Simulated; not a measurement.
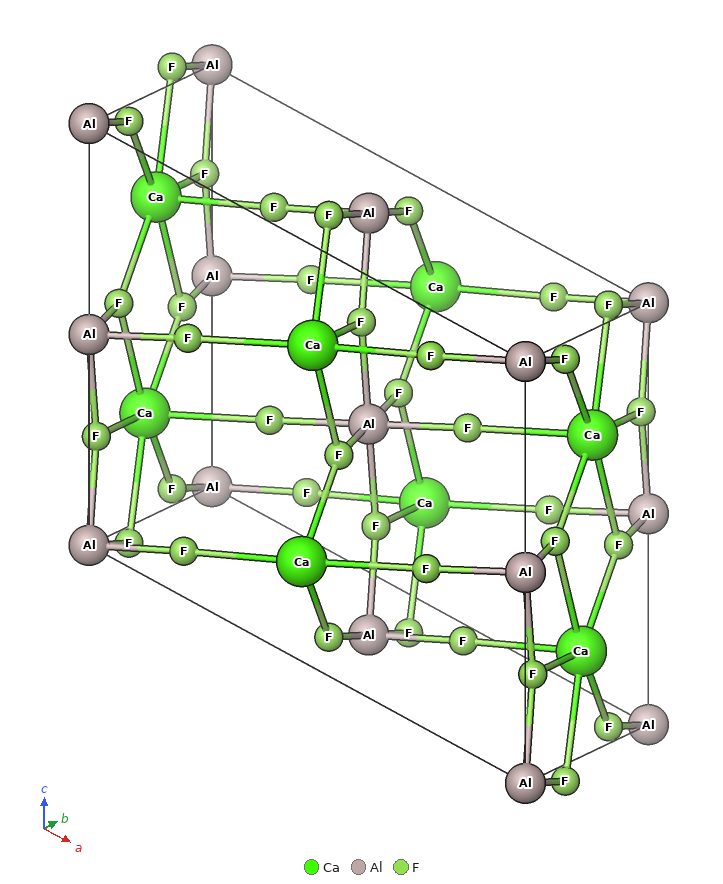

The image is a ball-and-stick drawing of a crystal, viewed slightly off an axis. The wireframe shows the conventional unit cell.

The composition is CaAlF$_{5}$.

Question: Which atoms are bonded to Al?

Answer: Each Al has six F in a distorted octahedral arrangement.

Question: What is the topology of the bonding, in broad terms?

Answer: With all bonds counted the structure is a three-dimensional framework. Leaving out the bonds to Ca, what remains is AlF5 chains along [001].

Origin of the cell: a structure listed in the Materials Project. Earlier steps of the study may have refined or changed the cell and positions. It went into a calculation with the program.

The run behind this (14 atoms in its input) needed 7.7 s of wall time on one thread of Intel Xeon 6975P-C (Granite Rapids). The host was shared, so the time is rough. The program was a development build.
